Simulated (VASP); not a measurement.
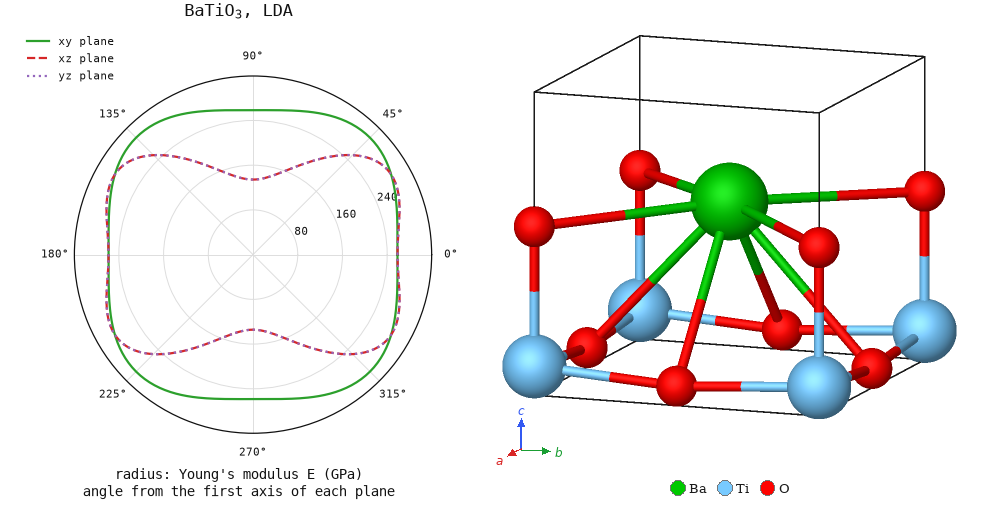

Plotted: Young's modulus as a function of direction in the xy, xz and yz planes for BaTiO₃, space group P4mm (No. 99). The cell is drawn beside the plot.

Starting cell:
```yaml
crystal:
  lattice:
    - [3.93705, 0.00000, 0.00000]
    - [0.00000, 3.93705, 0.00000]
    - [0.00000, 0.00000, 4.00864]
  atoms:
    - { symbol: Ba, position: [0.50000, 0.50000, 0.58058] }
    - { symbol: Ti, position: [0.00000, 0.00000, 0.09542] }
    - { symbol: O, position: [0.00000, 0.50000, 0.06407] }
    - { symbol: O, position: [0.50000, 0.00000, 0.06407] }
    - { symbol: O, position: [0.00000, 0.00000, 0.55585] }
```

How it was computed, with VASP 6.6.1: plane-wave DFT, no spin polarisation; elastic constants in Voigt order on the axes of the given cell. Level: LDA.

k mesh 4×4×4; occupations Gaussian; smearing width 0.02 eV; potentials VASP PAW LDA potentials, recommended; wave cutoff 600 eV; read at relaxed cell.

The cell shown is the relaxed one, at which the result was read.

Question: Between which limits does E lie over all directions?

Answer: Over all directions E runs from 134 to 314 GPa, a ratio of 2.3.

Question: What is E along the Cartesian axes and along their diagonal?

Answer: E is 258 GPa along x, 258 GPa along y and 134 GPa along z, and 299 GPa along the body diagonal x + y + z.

Limits of the calculation: imaginary modes.

The LDA elastic-constant run behind this (5 atoms in its input) took 17 min on one MPI rank of Intel Xeon Platinum 8488C (Sapphire Rapids). Launch command: `mpirun -np 1 vasp_std > vasp.out`. The host was shared with other jobs, which can slow a run.
